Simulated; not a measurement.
Start from this file.

```cif
data_structure
_symmetry_space_group_name_H-M 'I 4/m m m'
_symmetry_Int_Tables_number 139
_cell_length_a 3.9007
_cell_length_b 3.9007
_cell_length_c 9.4403
_cell_angle_alpha 90.000
_cell_angle_beta 90.000
_cell_angle_gamma 90.000
_cell_volume 143.64
loop_
_atom_site_label
_atom_site_type_symbol
_atom_site_symmetry_multiplicity
_atom_site_Wyckoff_symbol
_atom_site_fract_x
_atom_site_fract_y
_atom_site_fract_z
_atom_site_occupancy
Er1 Er 2 a 0.00000 0.00000 0.00000 1
Ni1 Ni 4 d 0.00000 0.50000 0.25000 1
Si1 Si 4 e 0.00000 0.00000 0.37450 1
```

Q: Describe what this structure looks like.

A: The structure is one of ErSi2Ni2. It is body-centred tetragonal, space group I4/mmm (No. 139). The structure is of the kind named ThCr₂Si₂ type. The cell comprises 2 formula units: 2 Er, 4 Si, 4 Ni. Each Er atom is coordinated by ten Si and eight Ni (3.00 to 3.54 Å to Si, 3.06 Å to Ni). Si bonds to five Er, four Ni and one Si (3.00 to 3.54 Å to Er, 2.28 Å to Ni, 2.37 Å to Si). The bonds build a three-dimensional framework.

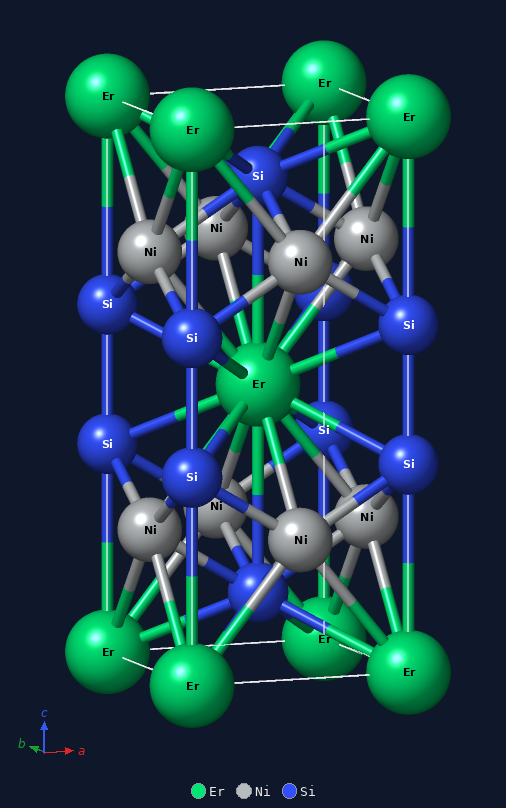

We look at a ball-and-stick model of the crystal slightly off an axis. Atoms at the boundary of the conventional unit cell (the box) are drawn once for each face, edge or corner they touch.

The model is a measured structure from the Crystallography Open Database, scaled to 96.8 % of the listed volume; its atoms and cell weren't optimised. It was run through an electronic-structure code as a DFT input.

At this level of theory the cell isn't at rest (compressed, at 6 GPa), so its distances can differ from those at equilibrium, the more so the softer the solid.

Time and hardware: the run behind this (5 atoms in its input) took 62 s of wall time on one thread (processor not recorded). The command was `dft run input.yaml --threads 1 --pin off --max-ram 2560MiB --backend cpu --events-out ev --progress --plain --runs-dir out`. The program was a development build.
